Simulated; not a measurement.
CdSe

Input

```
crystal:
  lattice:
    - [4.3, 0.0, 0.0]
    - [-2.15, 3.7239092363, 0.0]
    - [0.0, 0.0, 7.02]
  atoms:
    - { symbol: Cd, position: [0.6666666667, 0.3333333333, 0.5] }
    - { symbol: Cd, position: [0.3333333333, 0.6666666667, 0.0] }
    - { symbol: Se, position: [0.6666666667, 0.3333333333, 0.885] }
    - { symbol: Se, position: [0.3333333333, 0.6666666667, 0.385] }
hamiltonian:
  xc: blyp
  pseudopotentials: { kind: paw }
  dispersion: d3bj
kpoints:
  mp_grid: { grid: [7, 7, 4] }
scf:
  occupations: { method: fermi_dirac, width: 0.05 }
output:
  forces: true
  stress: true
  write_density: true
  write_potential: true
  elf: true
  volumetric_format: npy
relax:
  f_tol: 0.01
  max_steps: 40
  cell: { stress_tol: 0.05 }
```

Run with:

```sh
dft run input.yaml --threads 2 --pin off --max-ram 5632MiB --backend cpu --events-out ev --progress --plain --runs-dir out
```

Below, planes, directions and counts refer to the conventional cell (a = 4.32 Å, b = 4.32 Å, c = 7.09 Å, α = 90.00°, β = 90.00°, γ = 120.00°).

The fields are those of the relaxed geometry.

Space group P6₃mc.

The calculation used an electronic-structure code, Kohn-Sham DFT of a periodic cell, BLYP with D3(BJ), built-in PAW.

Question: What will maps of the valence pseudo-density and electron localisation function show?

Answer: Cd–Se (2.65 Å): ρ is about 0.38 e/Å³ halfway; the ELF is about 0.40 at the midpoint.

Question: Metal or insulator at this level of theory?

Answer: It is gapped, with a Kohn–Sham gap of 0.54 eV at the computed k-points (the band edges may lie off the mesh, which would make the gap smaller).

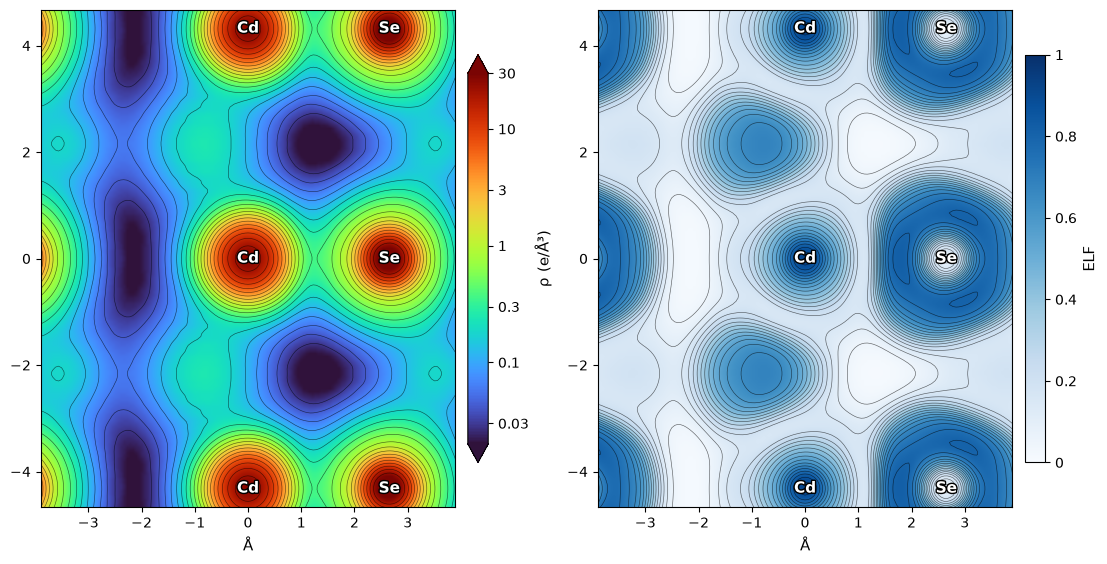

Computed valence pseudo-density and electron localisation function on the (11̄0) plane of the conventional cell, in this order. 

The density is the valence pseudo-density of a PAW calculation; it isn't the true density close to the nuclei.

Time and hardware: the BLYP+D3(BJ) cell relaxation behind this (4 atoms in its input) took 43 s of wall time on 2 threads of Intel Xeon at 2.5 GHz (Skylake/Cascade Lake), with a peak memory of 0.46 GiB. The host was shared with other jobs. The program was a development build.
